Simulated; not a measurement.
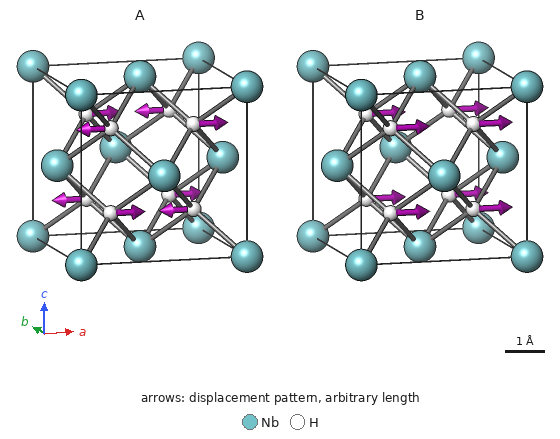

Modes of crystalline NbH2 at 0.98 times its rest volume, space group Fm-3m (No. 225), at the zone centre (one member of each degenerate set). Displacements are drawn as purple arrows; their common scale and sign are arbitrary. The picture is a ball-and-stick view of the conventional cell (4 times the calculation's cell), seen slightly off an axis. Lengths and directions refer to the drawn axes.

All numbers below come from DFT LDA, scalar-relativistic, plane waves, PAW.

The frequencies depend somewhat on the k-mesh and the smearing.

Give the symmetry species and the selection rules of each.

A is T₂g, Raman-active by symmetry (1344 cm⁻¹). B is T₁u, infrared-active by symmetry (1167 cm⁻¹). The crystal has a centre of inversion, so no mode is both. In a metal the free carriers screen the infrared response.

The LDA phonon run behind this took 25 s of wall time on one thread of Arm Neoverse V1, with a peak memory of 0.52 GiB. The host was shared with other jobs. The program was a development build.
